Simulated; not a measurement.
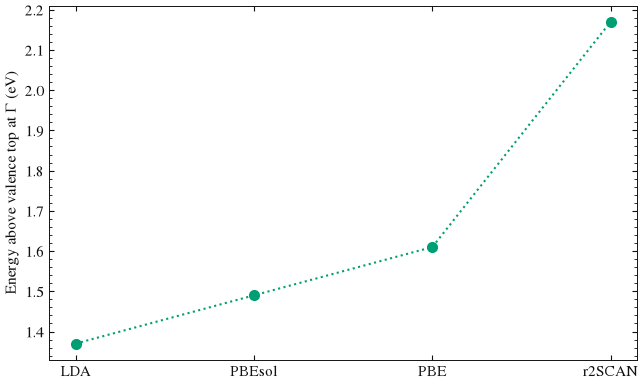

Lowest conduction level at Γ, counted from the valence-band top at Γ, by several methods on one cell of Zn$_{2}$SeS, space group P-4m2 (No. 115), 4 atoms in the cell; a = 3.909 Å, c = 5.522 Å (tetragonal axes). All runs are without spin-orbit coupling and carry no moments.

> How do the methods rank at Γ?

From low to high: LDA 1.37, PBEsol 1.49, PBE 1.61, r2SCAN 2.17 eV.

```csv
method,program,Γ (eV)
LDA,unnamed code,1.37
PBEsol,unnamed code,1.49
PBE,unnamed code,1.61
r2SCAN,unnamed code,2.17
```

Settings. LDA: built-in PAW, 7×7×5 k mesh, 420 eV cutoff, Fermi-Dirac smearing of 0.05 eV. PBEsol: built-in PAW, 7×7×5 k mesh, 420 eV cutoff, Fermi-Dirac smearing of 0.05 eV. PBE: built-in PAW, 7×7×5 k mesh, 420 eV cutoff, Fermi-Dirac smearing of 0.05 eV. r2SCAN: built-in PAW, 7×7×5 k mesh, 500 eV cutoff, Fermi-Dirac smearing of 0.05 eV.

Spin-orbit coupling is left out, which matters for Se. LDA, GGA and most meta-GGA functionals understate gaps. The cell comes from a database of computed structures, and whether it is the stable form of this composition wasn't checked. LDA, PBEsol and r2SCAN: the PAW data sets were made with another functional.

Wall-clock times with 4 atoms in the input: PBE single point, 3.6 s on 2 threads; PBEsol single point, 4.3 s on one thread; r2SCAN single point, 11 s on 2 threads; LDA band structure, 24 s on 2 threads. They ran on various Arm Neoverse and Intel Xeon processors. Each time covers all that its run computed. The hosts were shared, so the times are rough. The program was a development build.
